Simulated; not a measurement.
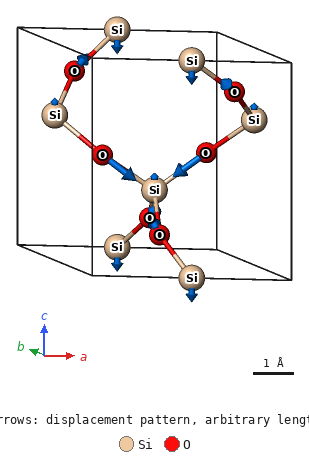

Phonons of a crystal of SiO$_{2}$, space group P6₂22 (No. 180), at the zone centre. The optical levels lie at 56i, 80 (×2), 235 (×2), 344, 375 (×2), 387, 390 (×2), 397, 416, 652 (×2), 748, 751 (×2), 1047 (×2), 1052, 1071, 1158 (×2) cm⁻¹. One mode is drawn. The blue arrows give the relative displacements of the atoms. Style: ball-and-stick. Shown: the cell of the calculation, slightly off an axis.

All numbers below come from DFT PBE, scalar-relativistic, plane waves, PAW. (plane-wave cutoff 420 eV; k-point mesh 6 × 6 × 4; occupations gaussian; smearing width 0.05 eV; no spin polarisation)

Frequencies are those without the non-analytic (LO–TO) term.

### Which of these frequencies is the drawn mode's?

The level at 1158 cm⁻¹. This is the E₂ mode (doubly degenerate; one member of the set is drawn), the highest optical level (1 lower level is imaginary, so the structure is unstable), Raman-active by symmetry. Atoms of one kind move against one another, with no net shift of any sublattice; of the bonds it mainly stretches O–Si, some lengthening while others shorten; the kinetic energy is shared as O 87 %, Si 13 %.

Time and hardware: the PBE phonon run behind this took 44 s of wall time on 2 threads of Intel Xeon at 2.6 GHz (Ice Lake), with a peak memory of 0.57 GiB. The command was `dft run input.yaml --threads 2 --pin off --max-ram 5120MiB --backend cpu --events-out ev --progress --plain --runs-dir out`. The host was shared with other jobs. The program was a development build.
